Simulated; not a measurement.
Run report: ZrS$_{2}$, band-structure calculation (part 2 of 2)

Continued. System: ZrS$_{2}$ (C2/m, 3 atoms in the cell). Method: DFT, HSE06, plane waves, PAW, no spin polarisation; cutoff 420 eV, 6×6×4 k-mesh, fixed occupations. The structure derives from a Materials Project entry. The geometry comes from this level: r2scan-rvv10 (a point of a series of strains). It belongs to a series of runs on one base structure; here: uniaxial_y strain +5.6%.

Geometry of the input (Å; fractional positions):
```
3.6744  0.0000  0.0000
-1.8372  3.3616  0.0000
0.0000  0.0000  5.8571
Zr 0.0000  0.0000  0.0000
S  0.6695  0.3391  0.7616
S  0.3305  0.6609  0.2384
```

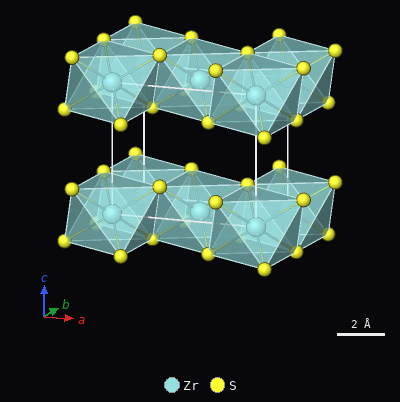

**Figure 1.** The structure as given in the input (polyhedral view of the cell 2 times as large as that of the calculation, set on its symmetry axes, seen slightly off an axis; polyhedra are completed across the faces of the cell).

## Output, continued
```
--- Per-component energies (eV) ---
  E_band       = -221.708063
  E_kinetic    = 543.075804
  E_local      = -1340.076948  (includes V_loc(G=0)·N_el)
  E_nonlocal   = 132.741072
  E_hartree    = 466.066733
  E_xc         = -285.832496
  E_vxc        = -292.612670  (∫ρ·V_xc dr)
  E_exx        = -53.934529  (= α·E_x^exact, valence–valence)
  E_paw        = -4172.886465  (= ΣΔE_a)
  E_vpaw       = -89.100628  (= ΣTr[D̂ρ^β])
  E_aug_tail   = 0.000027  (compensation charges beyond the density's cutoff)
  E_ewald      = -1284.776679
  E_core_change = -0.580796  (= ΣΔE_core)
  E_smearing   = -0.000000  (= −TS)
  E_closure    = -0.000000  (closes the sum)
  Σ components = -5996.204278   (vs F -5996.204278, Δ=0.00e0)
--- Forces (eV/Å), atoms counted from 1 ---
  atom   1  Zr    -0.00000000     0.00000000     0.00000000
  atom   2  S      0.00000000    -0.01761451     0.18505408
  atom   3  S     -0.00000000     0.01761451    -0.18505408
  max |Σ_I F_I| component: 0.00e0 eV/Å
--- Stress (GPa, compression-positive) ---
       -1.399660       0.000000      -0.000000
        0.000000      -7.107234       0.017523
       -0.000000       0.017523       0.144500
  P = ⅓ Tr σ = -2.7875 GPa (-27.875 kbar)
--- Band table (eV; the first three rows and the last of 47) ---
  k-point 0: bands = ["-46.7614", "-23.4072", "-23.2582", "-23.2431", "-8.0709", "-6.4425", "1.2656", "2.4331", "2.7265", "5.4263", "5.7408", "5.9448", "7.9862", "8.3895", "9.3233", "11.6849"]
  k-point 1: bands = ["-46.7614", "-23.4074", "-23.2581", "-23.2431", "-7.9672", "-6.6118", "1.7097", "2.4525", "2.7476", "5.1144", "5.3897", "5.6706", "7.9705", "8.3729", "9.4444", "11.8650"]
  k-point 2: bands = ["-46.7614", "-23.4076", "-23.2582", "-23.2431", "-7.8341", "-6.8077", "2.3747", "2.4844", "2.7693", "4.1726", "5.3185", "5.6015", "7.9503", "8.3557", "9.5027", "12.0689"]
  k-point 46: bands = ["-46.7445", "-23.4801", "-23.3596", "-23.3287", "-6.8941", "-6.6707", "1.5388", "2.3132", "3.0863", "3.5244", "3.7640", "4.4499", "8.5147", "9.4223", "10.2420", "11.5383"]
```

## File rho_z.tsv
```
# z_ang	rho[e/angstrom^3]
# format = dft-planar-average/11
# lattice	3.674361925	0.000000000	0.000000000
# lattice	-1.837180962	3.361560689	0.000000000
# lattice	0.000000000	0.000000000	5.857135808
# sites	3
# site	40	0.000000000	0.000000000	0.000000000
# site	16	1.837180962	1.139895498	4.461058179
# site	16	-0.000000000	2.221665191	1.396077630
0.000000	7.195063e-1
0.146428	7.127718e-1
0.292857	6.789639e-1
0.439285	6.048796e-1
0.585714	5.117656e-1
0.732142	4.379383e-1
0.878570	3.990358e-1
1.024999	3.810912e-1
1.171427	3.651802e-1
1.317856	3.470959e-1
1.464284	3.316651e-1
1.610712	3.177050e-1
1.757141	2.954938e-1
1.903569	2.568984e-1
2.049998	2.047143e-1
2.196426	1.502856e-1
2.342854	1.042548e-1
2.489283	7.094052e-2
2.635711	4.954990e-2
2.782140	3.783359e-2
2.928568	3.412693e-2
3.074996	3.783359e-2
3.221425	4.954990e-2
3.367853	7.094052e-2
3.514281	1.042548e-1
3.660710	1.502856e-1
3.807138	2.047143e-1
3.953567	2.568984e-1
4.099995	2.954938e-1
4.246423	3.177050e-1
4.392852	3.316651e-1
4.539280	3.470959e-1
4.685709	3.651802e-1
4.832137	3.810912e-1
4.978565	3.990358e-1
5.124994	4.379383e-1
5.271422	5.117656e-1
5.417851	6.048796e-1
5.564279	6.789639e-1
5.710707	7.127718e-1
```

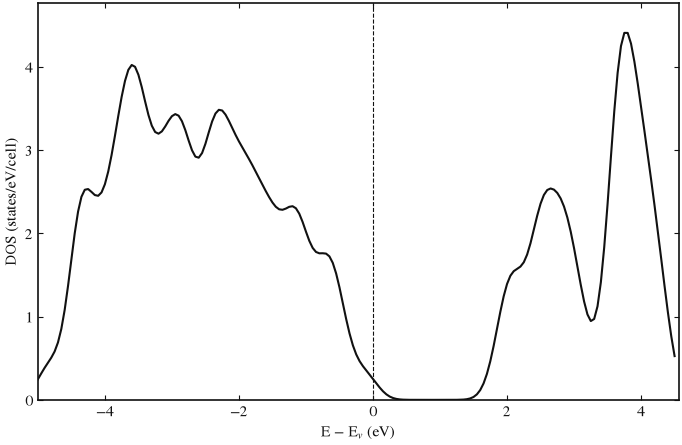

**Figure 2.** Density of states (the curve is built from the levels of the k mesh with Gaussians 0.4 eV wide, which also blur the band edges), with energies from the valence-band top. There is a gap of 1.76 eV on the k-point mesh. Small ripples come from the finite k-point mesh.

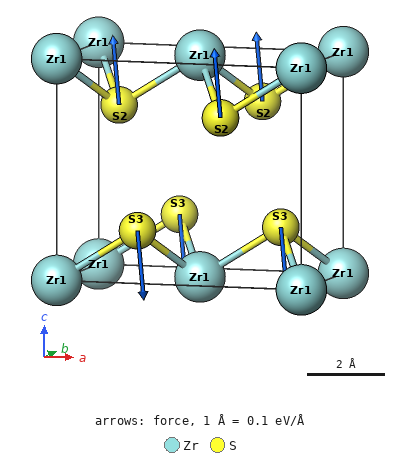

**Figure 3.** Forces on the atoms as blue arrows (ball-and-stick view of the cell 2 times as large as that of the calculation, set on its symmetry axes, seen slightly off an axis; atoms are numbered from 1 in the order of the input). The largest act on S2, S3 (0.19 eV/Å). The geometry is not a stationary point of this energy.

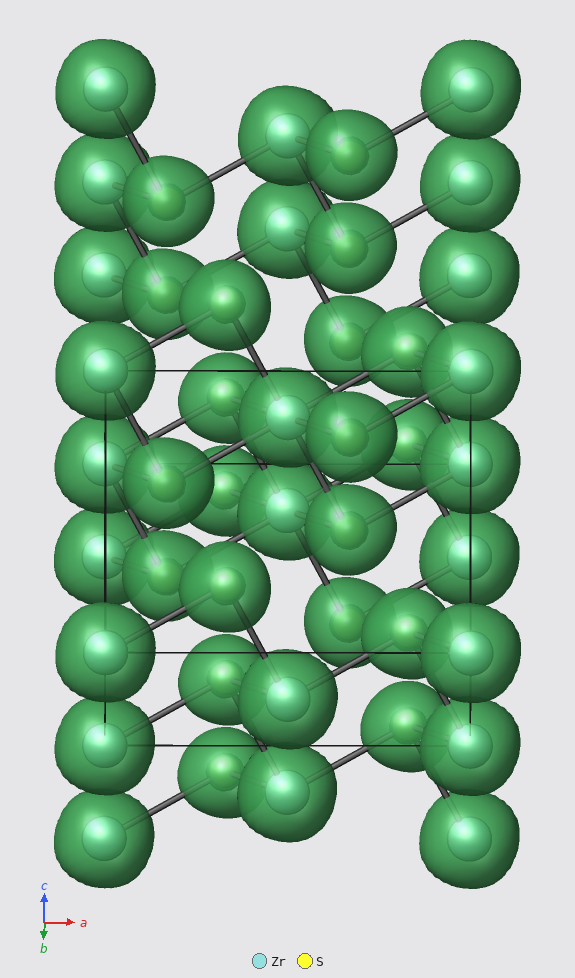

**Figure 4.** Isosurface of the valence charge density (pseudo) at 0.8 e/Å³ (green), seen at an oblique angle. Sticks mark near contacts. The outline is the cell set on symmetry axes. At this value the density breaks into separate islands; it holds about 50 % of the electrons treated as valence (semicore included). It is pinched off along the Zr–S (2.57 Å) and Zr–S (2.62 Å) contacts. On the grid the lowest density along these lines, outside the cores, is 0.44 e/Å³ (Zr–S, 2.57 Å) and 0.39 e/Å³ (Zr–S, 2.62 Å). In a PAW calculation such maps are meaningful between the atoms, not at the nuclei.

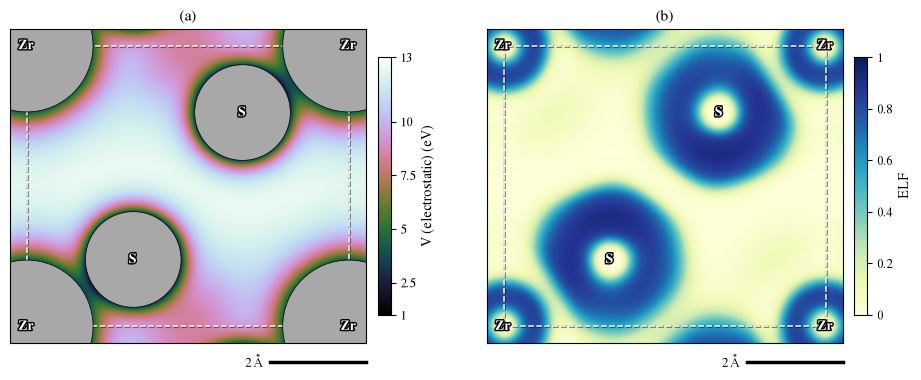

**Figure 5.** (a) electrostatic potential (local pseudopotential plus Hartree) felt by an electron; (b) ELF on the (010) plane of the conventional cell. Grey discs, where drawn, cover atomic cores. Atoms in the plane: Zr and S. Zr–S (2.62 Å): the ELF is about 0.40 at the midpoint. The strong features right at Zr lie inside the PAW spheres (semicore, d or f shells) and say nothing about bonding. Outside the cores the potential energy rises away from the atoms and is highest about 2.0 Å from the nearest atoms; outside the discs it spans about 11 eV, and its zero is arbitrary.

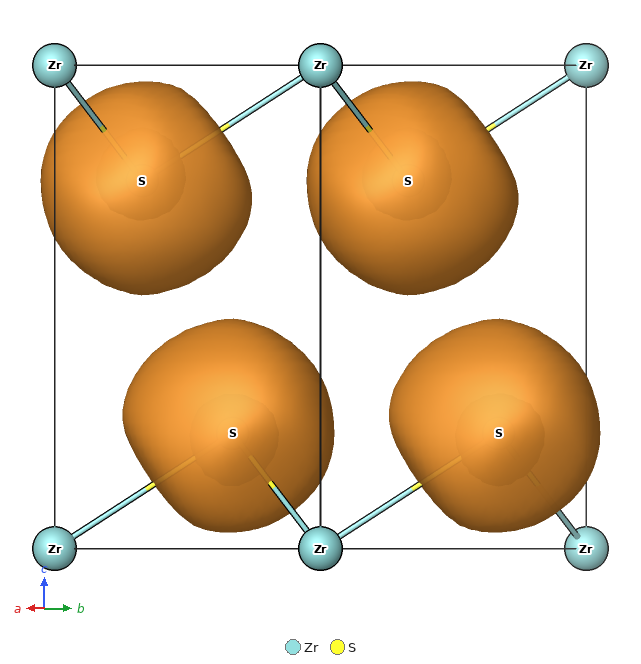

**Figure 6.** Isosurface of the ELF at 0.7 (orange), seen along [110]. Core shells and regions of very low density are left out. Sticks mark near contacts. The outline is the cell set on symmetry axes. Along the contacts the grid gives the following. Zr–S (2.57 Å): the ELF is about 0.40 at the midpoint. Zr–S (2.62 Å): the ELF is about 0.40 at the midpoint.

## Summary

- outcome: converged
- space group (tolerance 0.01 Å): C2/m (12)
- electrons treated: 24
- free energy: −5996.2043 eV
- Fermi energy: 5.945 eV
- gap on the k-point mesh: 1.76 eV
- pressure: −2.79 GPa
- largest force (length of the vector): 0.186 eV/Å
- wall time: 51 s (CPU time 3.1 min)
- peak memory: 2.1 GiB

## Remarks

The program warns: the exchange loop's threshold is looser than advised for the stress; the SCF threshold is looser than advised for the printed stress.

Hardware used: 4 threads of Arm Neoverse V2. The host was shared, and the program was a development build.
